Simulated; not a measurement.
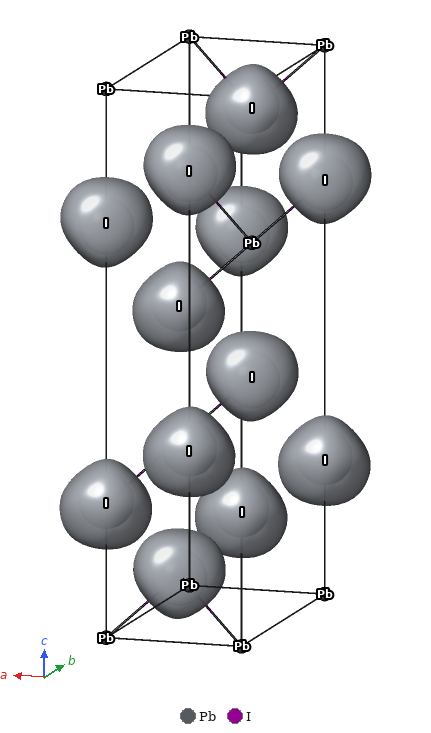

Figure. PbI₂. Isosurface of the ELF at 0.65 (grey), seen at an oblique angle. Only the valence region is drawn (cores and ρ < 0.01 e/Å³ removed). Sticks mark near contacts.

Space group R-3m.

Computed with an electronic-structure code, DFT PBE, scalar-relativistic, plane waves, PAW.

Core electrons are frozen (PAW), and the valence fields are smoothed inside the atomic spheres.

Q: Identify the bonds, lone pairs and shells in this picture.

A: The ELF exceeds this value in six regions wrapped around I (the valence shell of each), counted in one cell of 9 atoms. Regions shared between cells count once. Along the contacts the grid gives the following. Pb–I (3.22 Å): the ELF is about 0.35 at the midpoint and 0.25 at its lowest between the atoms.

Q: Metal or insulator at this level of theory?

A: It is gapped, with a Kohn–Sham gap of 2.2 eV on the k-point mesh, an upper bound to the gap of this method.

The PBE single point behind this (3 atoms in its input) took 16 s (wall time) on one thread (processor not recorded). Launch command: `dft run input.yaml --threads 1 --pin off --max-ram 1228MiB --backend cpu --events-out ev --progress --plain --runs-dir out`. The program was a development build.
